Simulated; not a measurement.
Read the following structure.

```cif
data_structure
_symmetry_space_group_name_H-M 'P -3 m 1'
_symmetry_Int_Tables_number 164
_cell_length_a 2.4562
_cell_length_b 2.4562
_cell_length_c 24.1340
_cell_angle_alpha 90.000
_cell_angle_beta 90.000
_cell_angle_gamma 120.000
_cell_volume 126.09
loop_
_atom_site_label
_atom_site_type_symbol
_atom_site_symmetry_multiplicity
_atom_site_Wyckoff_symbol
_atom_site_fract_x
_atom_site_fract_y
_atom_site_fract_z
_atom_site_occupancy
C1 C 2 c 0.00000 0.00000 0.57047 1
C2 C 2 d 0.33333 0.66667 0.42952 1
```

Work out the structure from the coordinates.

The element is carbon. The cell holds four atoms. Around each C lie three C in a trigonal planar arrangement at 1.42 Å. The contacts within bonding distance build C layers parallel to (001).

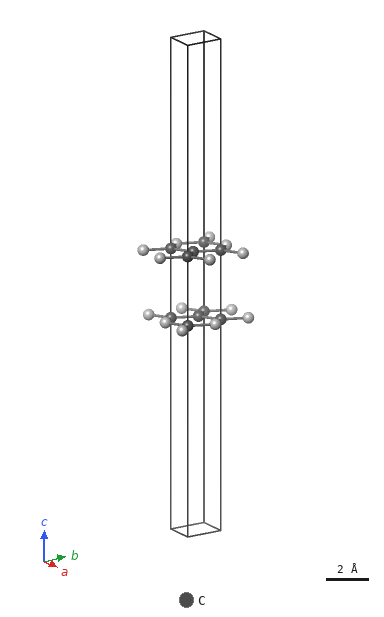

This ball-and-stick model is shown slightly off an axis. The parallelepiped is the simulation cell. Periodic images bonded to atoms of the box are shown as well, in fainter colours.

The cell started as a structure based on an entry of the Materials Project. Earlier steps of the study may have refined or changed the cell and positions. The program was used for an electronic-structure calculation on it.

Time and hardware: the PBE+D3(BJ) single point behind this (4 atoms in its input) needed 0.72 s (wall time) on 4 threads of Arm Neoverse V1, with a peak memory of 0.36 GiB. The command was `dft run input.yaml --threads 4 --pin off --max-ram 9216MiB --backend cpu --events-out ev --progress --plain --runs-dir out`. The host was shared, so the time is rough. The program was a development build.
